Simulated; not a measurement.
HfN

Input file:

```
crystal:
  lattice:
    - [3.0884249883, 0.0, 0.0]
    - [-1.5442124942, 2.6746544975, 0.0]
    - [0.0, 0.0, 5.3288116133]
  atoms:
    - { symbol: Hf, position: [0.6666666667, 0.3333333333, 0.75] }
    - { symbol: Hf, position: [0.3333333333, 0.6666666667, 0.25] }
    - { symbol: "N", position: [0.0, 0.0, 0.0] }
    - { symbol: "N", position: [0.0, 0.0, 0.5] }
basis:
  ecutwfc: 420
kpoints:
  mp_grid: { grid: [18, 18, 8] }
hamiltonian:
  xc: pbe
scf:
  occupations: { method: gaussian, width: 0.1 }
output:
  forces: true
  stress: true
  eigenvalues: true
  write_density: true
  write_potential: true
  elf: true
  volumetric_format: npy
relax:
  adjacent_minimum: "off"
  f_tol: 0.008
  max_steps: 50
  cell: { stress_tol: 0.08, p_target: 20.0 }
```

Launched as:

```sh
dft run input.yaml --threads 1 --pin off --max-ram 2560MiB --backend cpu --events-out ev --progress --plain --runs-dir out
```

Below, planes, directions and counts refer to the conventional cell (a = 3.09 Å, b = 3.09 Å, c = 5.33 Å, α = 90.00°, β = 90.00°, γ = 120.00°).

The fields are those of the relaxed geometry.

Space group P6₃/mmc; a cell that goes back to a database of computed crystals (as listed there, or changed since), not necessarily the ambient phase; computed pressure about 20 GPa in this cell.

The calculation used an electronic-structure code, DFT PBE, scalar-relativistic, plane waves, PAW.

Q: What can the converged valence pseudo-density and electron localisation function tell about the bonding?

A: Hf–N (2.23 Å): the density is about 0.57 e/Å³ at the midpoint; the ELF peaks at about 0.80 in the valence shell of N, 0.6 Å from its nucleus, and drops to about 0.15 between the two atoms: no localised pair shows between them.
Hf–Hf (3.21 Å): ρ is about 0.18 e/Å³ halfway; the ELF is about 0.10 at the midpoint: no localised pair shows between them.

Q: Metal or insulator at this level of theory?

A: It is gapless in this calculation (a metal or semimetal).

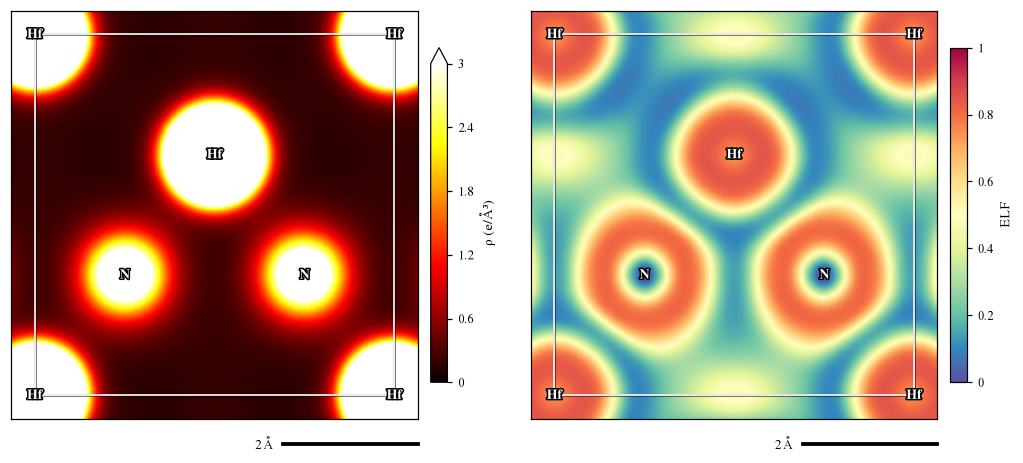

Computed valence pseudo-density and electron localisation function on the (110) plane of the conventional cell, in this order. 

Time and hardware: the run behind this (4 atoms in its input) took 72 s of wall time on one thread of Arm Neoverse V2, with a peak memory of 0.51 GiB. The host was shared, so the time is rough. The program was a development build.
